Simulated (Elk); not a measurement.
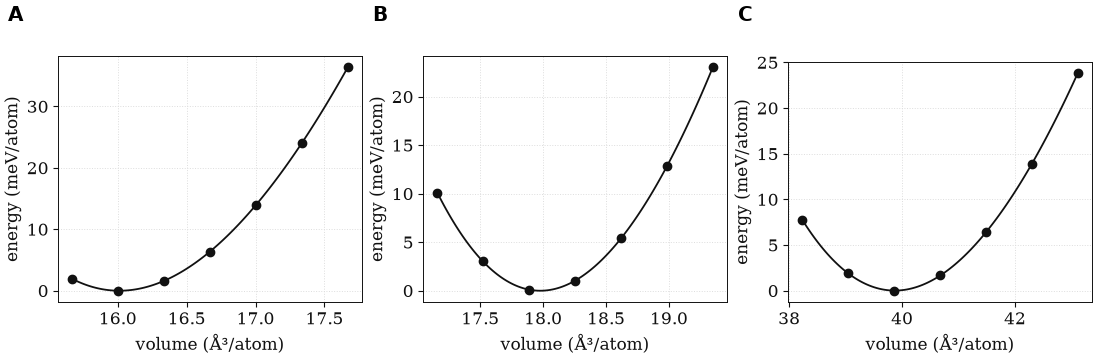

Each panel shows the energy against volume for one of these solids: Al, P6_3/mmc (No. 194); Ge, Cmcm (No. 63); Pb, Fd-3m (No. 227).

Computed with Elk 11.2.3 (patched build): all-electron LAPW DFT, no spin polarisation; energies at scaled volumes of the given cell, shape and fractions fixed, counted from the fit's minimum, third-order Birch-Murnaghan fit. Level: LDA.

Which panel belongs to which solid?

Answer. A is Al (energy from 0.00 meV/atom to 36.37 meV/atom, V0 16.01 Å³/atom, B0 81.4 GPa); B is Ge (energy from 0.11 meV/atom to 23.02 meV/atom, V0 17.98 Å³/atom, B0 80.2 GPa); C is Pb (energy from −0.03 meV/atom to 23.87 meV/atom, V0 39.87 Å³/atom, B0 33.9 GPa).

For Al, limits of the calculation: the atomic fractions, and in a volume scan the shape, are frozen while scaling, which makes layered, chain and framework solids too stiff.

For Ge, limits of the calculation: the atomic fractions, and in a volume scan the shape, are frozen while scaling, which makes layered, chain and framework solids too stiff.

For Pb, limits of the calculation: spin-orbit coupling left out, heavy elements.

Cost: 3 timed runs behind this (LDA equation of state; inputs of 2 atoms) took 5.5 to 11 min of wall time each, on 2 threads of Arm Neoverse V1 or Intel Xeon 6975P-C (Granite Rapids). Launch command: `OMP_NUM_THREADS=2 elk`. The hosts were shared, so the times are rough.
